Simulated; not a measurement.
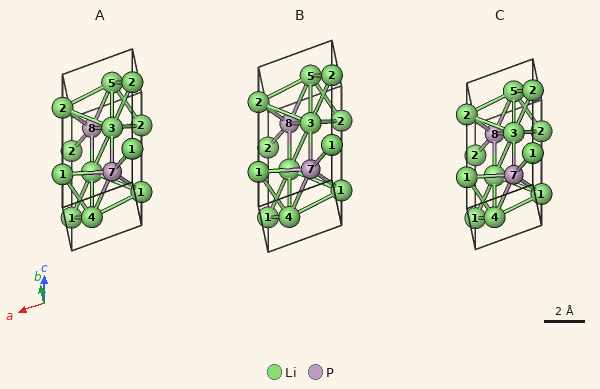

3 geometries from one relaxation of solid Li₃P (set up in P6_3/mmc) (coarse preliminary run), in shuffled order. Style: ball-and-stick. Shown: the cell of the calculation, from a free direction.

Case: Na replaced by Li, relaxed.

Computed with DFT PBE+D3(BJ), scalar-relativistic, plane waves, PAW. (plane-wave cutoff 420 eV; k-point mesh 6 × 6 × 4; occupations gaussian; smearing width 0.1 eV; no spin polarisation; cell and atoms relaxed; force threshold 0.0325 eV/Å; at most 70 steps)

Question: Put them in the order of the run, from the start to the converged end.

Answer: B, A, C. They are steps 0, 1, 5, at +1.292 eV per cell of the calculation, +0.411 eV per cell of the calculation relative to the last. The largest moves relative to the cell, 0.035 Å, are those of Li atoms. P stays in place. Cell: a = b 4.580 → 4.120 Å (−10.0 %), c 8.145 → 7.323 Å (−10.1 %). Volume −27.2 %. Some distances before and after: Li–Li 2.770 → 2.422 Å, Li–Li 2.985 → 2.669 Å, Li–P 2.985 → 2.669 Å, Li–P 2.644 → 2.379 Å. The space group stays P6_3/mmc (No. 194). After 4 accepted moves (5 points after the start) the energy has fallen by 1.292 eV per cell of the calculation. The largest force component goes from 0.0093 to 0.0017 eV/Å. Pressure: −7.98 GPa at the start and 0.02 GPa at the end. The SCF was repeated once at an unchanged geometry on a basis and grid sized afresh for the cell, which shifted the energy by 1.2 meV per cell of the calculation at most.

Time and hardware: the PBE+D3(BJ) cell relaxation behind this (8 atoms in its input) took 11 s on 2 threads of Intel Xeon at 2.6 GHz (Ice Lake), with a peak memory of 0.49 GiB. Command: `dft run input.yaml --threads 2 --pin off --max-ram 5120MiB --backend cpu --events-out ev --progress --plain --runs-dir out`. The host was shared, and the program was a development build.
